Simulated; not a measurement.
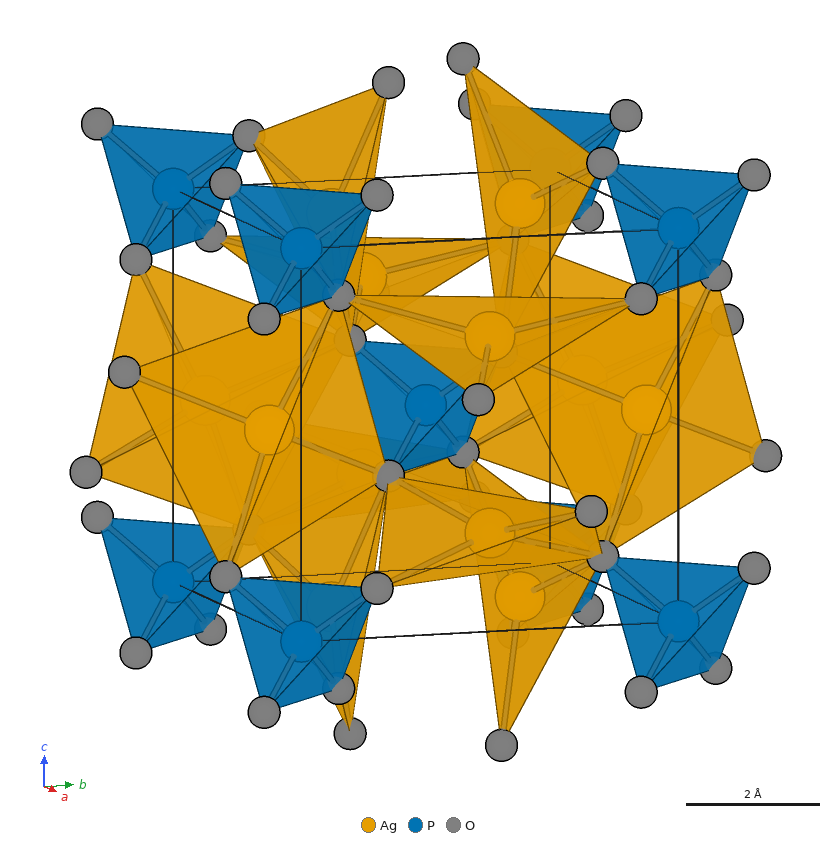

Polyhedral representation of a periodic structure, projected slightly off an axis. The lines enclose the conventional unit cell; boundary atoms appear with their images. A few atoms beyond the faces are included.

The composition is Ag3PO4.

### What is the coordination of P?

Four O in a tetrahedral arrangement at about 1.6 Å.

### What is O bonded to?

Three Ag and one P in a distorted tetrahedral arrangement (about 2.4 Å to Ag, 1.6 Å to P).

### What kind of network do the bonds form?

The bonds build a three-dimensional framework.

The initial geometry was a structure as deposited in the Crystallography Open Database. The atoms were relaxed in a fixed cell with the program, DFT, PBE, plane-wave PAW, scalar-relativistic.

Timing: the run behind this (16 atoms in its input) took 72 s of wall time on one thread of Arm Neoverse V1. The host was shared with other jobs. The program was a development build.
